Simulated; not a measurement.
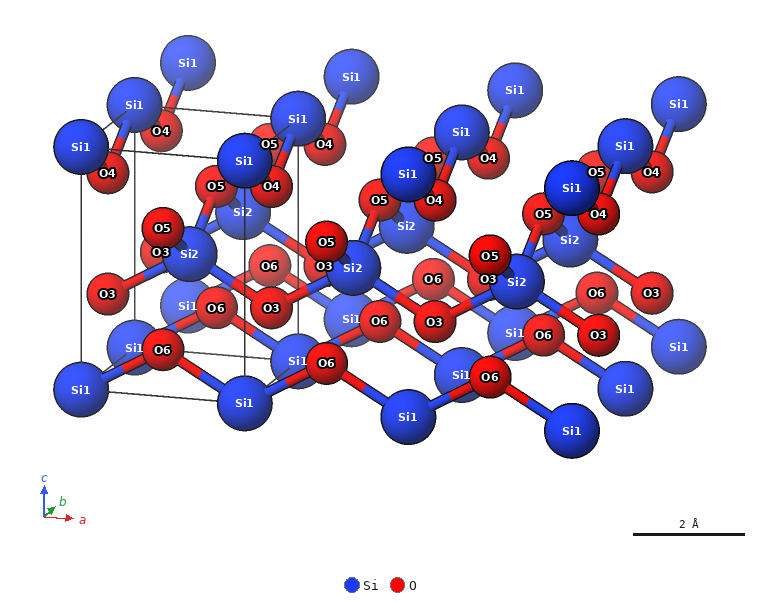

**Figure 1.** The structure (ball-and-stick view of the cell of the calculation, repeated 3 × 2 × 1, seen slightly off an axis; atoms are numbered from 1 in the order of the input). Near neighbours in the crystal (not all of them lie inside the picture): Si has 4 O at 1.79 Å; O has 2 Si at 1.79 Å.

## From SiO₂ to ZrO₂

System: SiO₂ (6 atoms in the cell).
Method of the first run: DFT PBE, scalar-relativistic, plane waves, PAW, no spin polarisation.
System of the second run: ZrO₂ (6 atoms in the cell).

On the first run: The structure was made by swapping elements on the sites of another compound; it need not be a known phase. On the second run: The structure derives from a Materials Project entry. Text and figures count atoms from 1; the logs count them from 0 in places.

### Input file, the first run
```yaml
crystal:
  lattice:
    - [3.1269402949, 0.0, 0.0]
    - [0.0, 3.1269402949, 0.0]
    - [0.0, 0.0, 4.5616861161]
  atoms:
    - { symbol: Si, position: [0.0, 0.0, 0.0] }
    - { symbol: Si, position: [0.5, 0.5, 0.5] }
    - { symbol: O, position: [0.0, 0.5, 0.3071893825] }
    - { symbol: O, position: [0.0, 0.5, 0.8071893825] }
    - { symbol: O, position: [0.5, 0.0, 0.6928106175] }
    - { symbol: O, position: [0.5, 0.0, 0.1928106175] }
basis:
  ecutwfc: 420
kpoints:
  mp_grid: { grid: [6, 6, 4] }
hamiltonian:
  xc: pbe
scf:
  occupations: { method: gaussian, width: 0.1 }
output:
  forces: true
  stress: true
  eigenvalues: true
```

Launched with:
```bash
dft run input.yaml --threads 2 --pin off --max-ram 5120MiB --backend cpu --events-out ev --progress --plain --runs-dir out
```

Hardware: 2 threads of Intel Xeon @ 2.90GHz (Ice Lake), 192 GiB of memory available, shared host.

### Output, shortened to warnings, some set-up lines, iterations and results (the first run)
```
Basis set: ecut = 420 eV, 879 PW (Γ), exchange–correlation on 48×48×64 points (8 copies of the dense FFT grid, shifted against one another)
Symmetry: 16 space group operations
k-points: 30 of 144
Initial density: superposition of atomic densities (neutral atoms: chi_scale 0, normalization atom), corrected by the library's trained network
[...]
SCF iter   1: F=—  HF=-3542.349741 eV  |F-HF|=—  |Δ(HF+E_count)|=         —  Δρ=7.48e-3  dr2=1.28e-2  ethr=1.77e-3  ⟨swp⟩=5.7  Hψ=3470  notcnv=0
SCF iter   2: F=—  HF=-3542.347766 eV  |F-HF|=—  |Δ(HF+E_count)|=   1.97e-3  Δρ=2.87e-3  dr2=1.57e-3  ethr=4.00e-5  ⟨swp⟩=2.4  Hψ=1353  notcnv=0
SCF iter   3: F=—  HF=-3542.347807 eV  |F-HF|=—  |Δ(HF+E_count)|=   4.12e-5  Δρ=5.45e-4  dr2=4.27e-5  ethr=4.91e-6  ⟨swp⟩=2.0  Hψ=1092  notcnv=0
SCF iter   4: F=—  HF=-3542.347758 eV  |F-HF|=—  |Δ(HF+E_count)|=   4.90e-5  Δρ=9.74e-5  dr2=1.06e-6  ethr=1.33e-7  ⟨swp⟩=2.7  Hψ=1162  notcnv=0
SCF iter   5: F=-3542.347760 eV  HF=-3542.347760 eV  |F-HF|=8.54e-10  |Δ(HF+E_count)|=   2.08e-6  Δρ=1.09e-5  dr2=1.61e-8  ethr=3.32e-9  ⟨swp⟩=2.4  Hψ=1126  notcnv=0
SCF iter   6: F=-3542.347760 eV  HF=-3542.347760 eV  |F-HF|=1.95e-10  |Δ(HF+E_count)|=   1.56e-9  Δρ=2.15e-6  dr2=5.48e-10  ethr=5.02e-11  ⟨swp⟩=4.1  Hψ=2462  notcnv=0
SCF 1 converged in 6 iterations: F = -3542.347760 eV  dr2 = 5.48e-10
SCF converged after 6 iterations
Free energy (F): -3542.347760 eV
Harris-Foulkes:  -3542.347760 eV  (|F-HF|=1.95e-10)
Internal energy: -3542.347760 eV  (E = F + TS)
E sigma→0 (E₀):  -3542.347760 eV
Fermi energy:    13.318985 eV
--- Per-component energies (eV) ---
  E_band       = 113.686048
  E_kinetic    = 816.174058
  E_local      = -1138.327539  (includes V_loc(G=0)·N_el)
  E_nonlocal   = 235.944944
  E_hartree    = 416.141770
  E_xc         = -412.983787
  E_vxc        = -481.172983  (∫ρ·V_xc dr)
  E_paw        = -1660.369175  (= ΣΔE_a)
  E_vpaw       = -151.226442  (= ΣTr[D̂ρ^β])
  E_aug_tail   = 0.010105  (compensation charges beyond the density's cutoff)
  E_ewald      = -1798.938136
  E_smearing   = -0.000000  (= −TS)
  E_closure    = 0.000000  (closes the sum)
  Σ components = -3542.347760   (vs F -3542.347760, Δ=0.00e0)
--- Forces (eV/Å), atoms counted from 1 ---
  atom   1  Si     0.00000000     0.00000000    -0.00000000
  atom   2  Si     0.00000000     0.00000000     0.00000000
  atom   3  O      0.00000000     0.00000000     2.30395318
  atom   4  O      0.00000000     0.00000000     2.30395318
  atom   5  O      0.00000000     0.00000000    -2.30395318
  atom   6  O      0.00000000     0.00000000    -2.30395318
  max |Σ_I F_I| component: 4.44e-16 eV/Å
--- Stress (GPa, compression-positive) ---
        9.972555       0.000000       0.000000
        0.000000       9.972555       0.000000
        0.000000       0.000000      42.168860
  P = ⅓ Tr σ = 20.7047 GPa (207.047 kbar)
```

For the second run the input was changed thus:
```diff
-    - [3.1269402949, 0.0, 0.0]
-    - [0.0, 3.1269402949, 0.0]
-    - [0.0, 0.0, 4.5616861161]
+    - [3.60016846, 0.0, 0.0]
+    - [0.0, 3.60016846, 0.0]
+    - [0.0, 0.0, 5.22515604]
-    - { symbol: Si, position: [0.0, 0.0, 0.0] }
-    - { symbol: Si, position: [0.5, 0.5, 0.5] }
-    - { symbol: O, position: [0.0, 0.5, 0.3071893825] }
-    - { symbol: O, position: [0.0, 0.5, 0.8071893825] }
-    - { symbol: O, position: [0.5, 0.0, 0.6928106175] }
-    - { symbol: O, position: [0.5, 0.0, 0.1928106175] }
+    - { symbol: Zr, position: [0.0, 0.0, 0.0] }
+    - { symbol: Zr, position: [0.5, 0.5, 0.5] }
+    - { symbol: O, position: [0.0, 0.5, 0.30177491] }
+    - { symbol: O, position: [0.0, 0.5, 0.80177491] }
+    - { symbol: O, position: [0.5, 0.0, 0.69822509] }
+    - { symbol: O, position: [0.5, 0.0, 0.19822509] }
```

How does the second run compare with the first run?

The total energies belong to different systems, so their difference says nothing on which is more stable or more accurate. The gap on the mesh goes from 3.64 to 4.07 eV. The pressure goes from 20.70 to 3.74 GPa. The largest force goes from 2.304 to 0.009 eV/Å. The volume per atom goes from 7.43 to 11.29 Å³. The number of SCF iterations is the same. The plane waves at Γ go from 879 to 1297.

### Output, shortened to warnings, some set-up lines, iterations and results (the second run)
```
Basis set: ecut = 420 eV, 1297 PW (Γ), exchange–correlation on 50×50×72 points (8 copies of the dense FFT grid, shifted against one another)
Symmetry: 16 space group operations
k-points: 30 of 144
Initial density: superposition of atomic densities (neutral atoms: chi_scale 0, normalization atom), corrected by the library's trained network
[...]
SCF iter   1: F=—  HF=-10647.828987 eV  |F-HF|=—  |Δ(HF+E_count)|=         —  Δρ=3.22e-3  dr2=1.56e-3  ethr=1.77e-3  ⟨swp⟩=4.7  Hψ=3697  notcnv=0
SCF iter   2: F=—  HF=-10647.828955 eV  |F-HF|=—  |Δ(HF+E_count)|=   3.15e-5  Δρ=1.65e-3  dr2=4.29e-4  ethr=3.25e-6  ⟨swp⟩=2.5  Hψ=1698  notcnv=0
SCF iter   3: F=—  HF=-10647.829211 eV  |F-HF|=—  |Δ(HF+E_count)|=   2.55e-4  Δρ=2.91e-4  dr2=3.48e-5  ethr=8.93e-7  ⟨swp⟩=2.1  Hψ=1336  notcnv=0
SCF iter   4: F=—  HF=-10647.829069 eV  |F-HF|=—  |Δ(HF+E_count)|=   1.41e-4  Δρ=8.24e-5  dr2=2.75e-6  ethr=7.26e-8  ⟨swp⟩=2.0  Hψ=1320  notcnv=0
SCF iter   5: F=—  HF=-10647.829071 eV  |F-HF|=—  |Δ(HF+E_count)|=   1.96e-6  Δρ=1.72e-5  dr2=1.04e-7  ethr=5.73e-9  ⟨swp⟩=2.2  Hψ=1307  notcnv=0
SCF iter   6: F=-10647.829071 eV  HF=-10647.829071 eV  |F-HF|=1.54e-8  |Δ(HF+E_count)|=   1.25e-7  Δρ=6.69e-6  dr2=1.83e-8  ethr=2.08e-10  ⟨swp⟩=4.0  Hψ=2868  notcnv=0
SCF 1 converged in 6 iterations: F = -10647.829071 eV  dr2 = 1.83e-8
SCF converged after 6 iterations
Free energy (F): -10647.829071 eV
Harris-Foulkes:  -10647.829071 eV  (|F-HF|=1.54e-8)
Internal energy: -10647.829071 eV  (E = F + TS)
E sigma→0 (E₀):  -10647.829071 eV
Fermi energy:    13.123784 eV
--- Per-component energies (eV) ---
  E_band       = -145.389701
  E_kinetic    = 1375.387142
  E_local      = -2350.652020  (includes V_loc(G=0)·N_el)
  E_nonlocal   = 343.010150
  E_hartree    = 776.247658
  E_xc         = -623.788395
  E_vxc        = -765.460909  (∫ρ·V_xc dr)
  E_paw        = -6537.916937  (= ΣΔE_a)
  E_vpaw       = -300.182207  (= ΣTr[D̂ρ^β])
  E_aug_tail   = 0.010104  (compensation charges beyond the density's cutoff)
  E_ewald      = -3630.126773
  E_smearing   = -0.000000  (= −TS)
  E_closure    = 0.000000  (closes the sum)
  Σ components = -10647.829071   (vs F -10647.829071, Δ=0.00e0)
--- Forces (eV/Å), atoms counted from 1 ---
  atom   1  Zr     0.00000000     0.00000000    -0.00000000
  atom   2  Zr     0.00000000     0.00000000     0.00000000
  atom   3  O      0.00000000     0.00000000     0.00876757
  atom   4  O      0.00000000     0.00000000     0.00876757
  atom   5  O      0.00000000     0.00000000    -0.00876757
  atom   6  O      0.00000000     0.00000000    -0.00876757
  max |Σ_I F_I| component: 4.51e-17 eV/Å
--- Stress (GPa, compression-positive) ---
        3.868713       0.000000       0.000000
        0.000000       3.868713       0.000000
        0.000000       0.000000       3.486810
  P = ⅓ Tr σ = 3.7414 GPa (37.414 kbar)
```

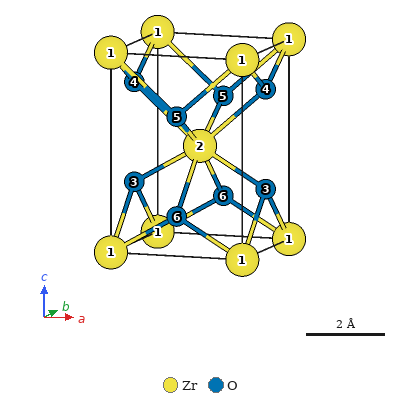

**Figure 2.** The input structure of the second run (ball-and-stick view of the cell of the calculation, seen slightly off an axis; atoms are numbered from 1 in the order of the input).

### The two runs side by side

| quantity | the first run | the second run |
| --- | --- | --- |
| outcome | converged | converged |
| free energy per atom (eV) | −590.3913 | −1774.6382 |
| gap on the mesh (eV) | 3.64 | 4.07 |
| pressure (GPa) | 20.70 | 3.74 |
| volume per atom (Å³) | 7.43 | 11.29 |
| largest force (eV/Å) | 2.304 | 0.009 |
| SCF iterations | 6 | 6 |
| irreducible k-points | 30 | 30 |
| plane waves at Γ | 879 | 1297 |
| wall time (shared host) | 0.94 s | 1.5 s |
